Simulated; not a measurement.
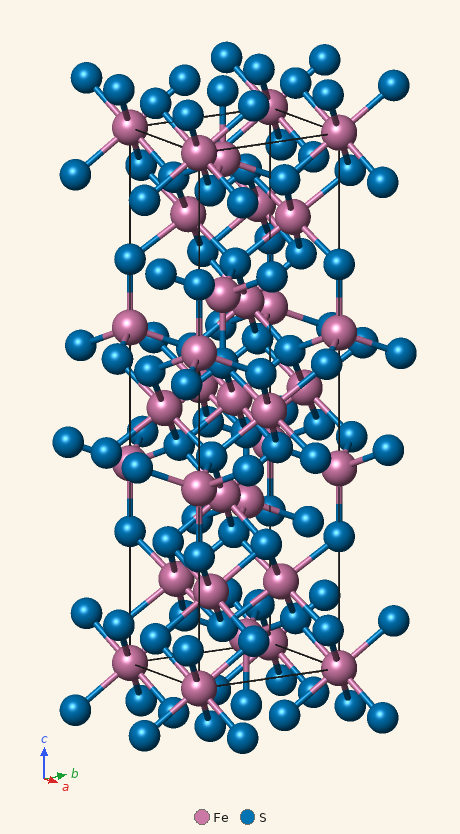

Ball-and-stick model, viewed slightly off an axis. The conventional unit cell is drawn as a box. Some atoms of the next cells are drawn as well.

The composition is Fe$_{3}$S$_{4}$.

Question: Give the coordination environment of S.

Answer: Each S has four Fe.

Question: Does the bonding give isolated units, chains, sheets or a framework?

Answer: The bonds build a three-dimensional framework.

The initial geometry was a structure listed in the Materials Project. Earlier steps of the study may have refined or changed the cell and positions. It was run through an electronic-structure code as a DFT input.

At this level of theory the cell isn't at rest (force components up to 0.6 eV/Å), so its distances can differ from those at equilibrium, the more so the softer the solid.

The PBE single point behind this (14 atoms in its input) needed 80 s of wall time on 4 threads of Intel Xeon Platinum 8488C (Sapphire Rapids), with a peak memory of 1.3 GiB. The host was shared with other jobs. The program was a development build.
